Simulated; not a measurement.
Consider SiC.

Input

```
crystal:
  lattice:
    - [3.0941201761, -5.3591733614, 0.0]
    - [-6.1882403623, 5.8e-09, 0.0]
    - [0.0, 0.0, -10.1293391959]
  atoms:
    - { symbol: Si, position: [0.3333333333, 0.1666666667, 0.0621558122] }
    - { symbol: Si, position: [0.8333333333, 0.1666666667, 0.0621558122] }
    - { symbol: Si, position: [0.3333333333, 0.6666666667, 0.0621558122] }
    - { symbol: Si, position: [0.8333333333, 0.6666666667, 0.0621558122] }
    - { symbol: Si, position: [0.1666666667, 0.3333333333, 0.5621558122] }
    - { symbol: Si, position: [0.6666666667, 0.3333333333, 0.5621558122] }
    - { symbol: Si, position: [0.1666666667, 0.8333333333, 0.5621558122] }
    - { symbol: Si, position: [0.6666666667, 0.8333333333, 0.5621558122] }
    - { symbol: Si, position: [0.5, 0.0, 0.3121004435] }
    - { symbol: Si, position: [1.0, 0.0, 0.3121004435] }
    - { symbol: Si, position: [0.5, 0.5, 0.3121004435] }
    - { symbol: Si, position: [1.0, 0.5, 0.3121004435] }
    - { symbol: Si, position: [0.0, 0.5, 0.8121004435] }
    - { symbol: Si, position: [0.5, 0.5, 0.8121004435] }
    - { symbol: Si, position: [0.0, 1.0, 0.8121004435] }
    - { symbol: Si, position: [0.5, 1.0, 0.8121004435] }
    - { symbol: C, position: [0.3333333333, 0.1666666667, 0.2501925542] }
    - { symbol: C, position: [0.8333333333, 0.1666666667, 0.2501925542] }
    - { symbol: C, position: [0.3333333333, 0.6666666667, 0.2501925542] }
    - { symbol: C, position: [0.8333333333, 0.6666666667, 0.2501925542] }
    - { symbol: C, position: [0.1666666667, 0.3333333333, 0.7501925542] }
    - { symbol: C, position: [0.6666666667, 0.3333333333, 0.7501925542] }
    - { symbol: C, position: [0.1666666667, 0.8333333333, 0.7501925542] }
    - { symbol: C, position: [0.6666666667, 0.8333333333, 0.7501925542] }
    - { symbol: C, position: [0.0, 0.0, 0.4995521901] }
    - { symbol: C, position: [0.5, 0.0, 0.4995521901] }
    - { symbol: C, position: [0.0, 0.5, 0.4995521901] }
    - { symbol: C, position: [0.5, 0.5, 0.4995521901] }
    - { symbol: C, position: [0.5, 0.5, 0.9995521901] }
    - { symbol: C, position: [1.0, 0.5, 0.9995521901] }
    - { symbol: C, position: [0.5, 1.0, 0.9995521901] }
    - { symbol: C, position: [1.0, 1.0, 0.9995521901] }
basis:
  ecutwfc: 420
  xc_grid: 2
kpoints:
  mp_grid: { grid: [4, 4, 2], shift: [0.0, 0.0, 0.0] }
hamiltonian:
  xc: pbe
scf:
  occupations: { method: gaussian, width: 0.01 }
output:
  forces: true
  stress: true
  eigenvalues: true
  write_density: true
  write_potential: true
  elf: true
  volumetric_format: npy
```

Launched as:

```sh
dft run input.yaml --threads 4 --pin off --max-ram 8192MiB --backend cpu --events-out ev --progress --plain --runs-dir out
```

Space group P6₃mc; a cell that goes back to a database of computed crystals (as listed there, or changed since), not necessarily the ambient phase.

Computed with DFT PBE, scalar-relativistic, plane waves, PAW.

### Predict the valence pseudo-density and electron localisation function between the atoms.

Si–C (1.90 Å): ρ at the midpoint is about 0.87 e/Å³; the ELF peaks at about 0.95 between the atoms; a shared electron pair.

### Does the calculation give a band gap?

It is gapped, with a Kohn–Sham gap of 2.2 eV on the k-point mesh (the band edges may lie off the mesh, which would make the gap smaller).

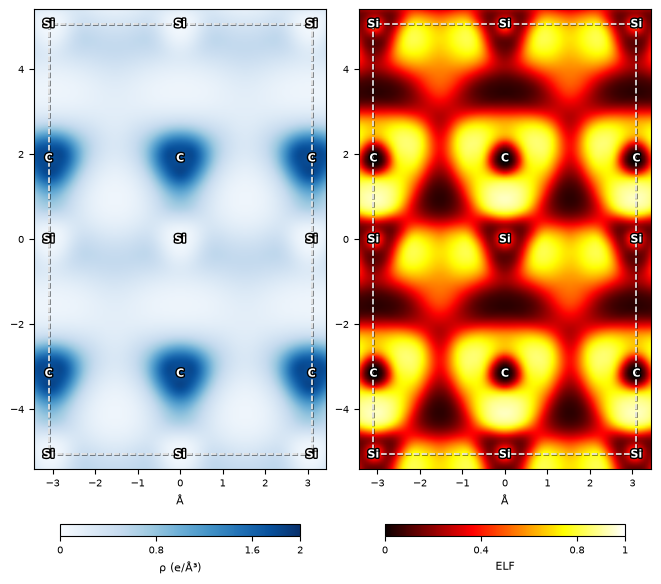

Computed valence pseudo-density and electron localisation function on the (100) plane of the calculation cell, in this order. Atoms just off the plane (Si, 0.9 Å away and C, 0.9 Å away) can leave unmarked features too.

The density is the valence pseudo-density of a PAW calculation; it isn't the true density close to the nuclei.

Run time: the PBE single point behind this (32 atoms in its input) took 12 s of wall time on 4 threads of Arm Neoverse N1, with a peak memory of 0.94 GiB. The host was shared, and the program was a development build.
